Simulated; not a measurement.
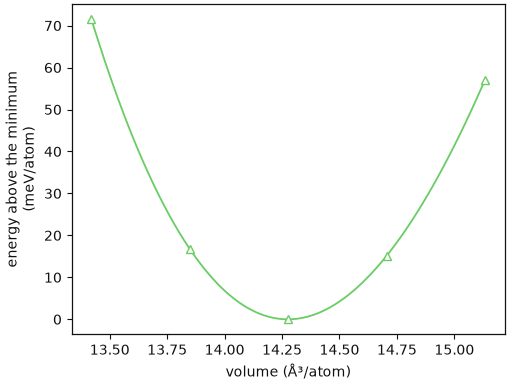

The plot gives the computed energy above the minimum against volume.

Computed with an electronic-structure code: third-order Birch-Murnaghan fit to density functional energies at scaled volumes of the given relaxed cell, shape and atoms relaxed at each volume (as far as symmetry leaves them free); energies count from the fitted minimum; plane waves with PAW datasets, Γ-centred k mesh. Level: PBE, no spin polarisation.

### For which of these solids was it computed?
A. Cr, Im-3m (No. 229)
B. Os, P6_3/mmc (No. 194)
C. Ag, Fm-3m (No. 225)

B, Os: energy above the minimum from 0.0 meV/atom to 71.6 meV/atom, V0 14.28 Å³/atom, B0 397 GPa. The others give: Ag, energy above the minimum from 0.0 meV/atom to 21.2 meV/atom, V0 17.83 Å³/atom, B0 92 GPa; Cr, energy above the minimum from 0.0 meV/atom to 37.1 meV/atom, V0 11.55 Å³/atom, B0 258 GPa.

For Cr, limits of the calculation: no spin polarisation, a magnetic state may lie lower.

Cost: 15 of the runs behind this took 1.6 to 20 s of wall time each (median 2.7 s), on one thread of various Arm Neoverse and Intel Xeon processors. The hosts were shared, so the times are rough. The program was a development build.
